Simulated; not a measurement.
Here is a crystal structure:

```xyz
6
Lattice="4.8026 0.0000 0.0000 0.0000 5.7772 0.0000 0.0000 0.0000 3.6001" Properties=species:S:1:pos:R:3 pbc="T T T"
Fe    0.0000    0.0000    0.0000
Fe    2.4013    2.8886    1.8001
Se    1.0481    2.1227    0.0000
Se    3.7545    3.6545    0.0000
Se    3.4494    0.7659    1.8001
Se    1.3532    5.0113    1.8001
```

What would you see if this were drawn?

The structure is one of FeSe2. It is primitive orthorhombic, space group Pnnm (No. 58). Content of the cell: 2 Fe, 4 Se (Z = 2). The polyhedra are FeSe6 octahedra; they share corners and edges. The Fe atoms are each bonded to six Se in a distorted octahedral arrangement at 2.37 to 2.38 Å. The neighbours of Se are three Fe and one Se in a distorted tetrahedral arrangement (2.37 to 2.38 Å to Fe, 2.60 Å to Se). The bonds build a three-dimensional framework.

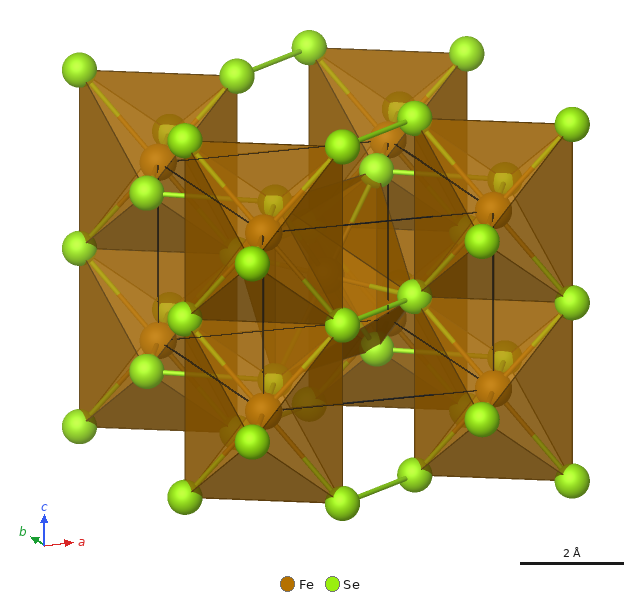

An orthographic polyhedral view of the structure, slightly off an axis. The wireframe shows the conventional unit cell. A few atoms beyond the faces are included. Colours: iron orange, selenium green.

It derives from a structure listed in the Materials Project. Atoms and cell were optimised with the program, DFT, PBE, plane waves, PAW.

Cost: the PBE relaxation behind this (6 atoms in its input) took 25 s on 2 threads of AMD EPYC 7R13 (Zen 3), with a peak memory of 0.69 GiB. The command was `dft run input.yaml --threads 2 --pin off --max-ram 18432MiB --backend cpu --events-out ev --progress --plain --runs-dir out`. The host was shared, and the program was a development build.
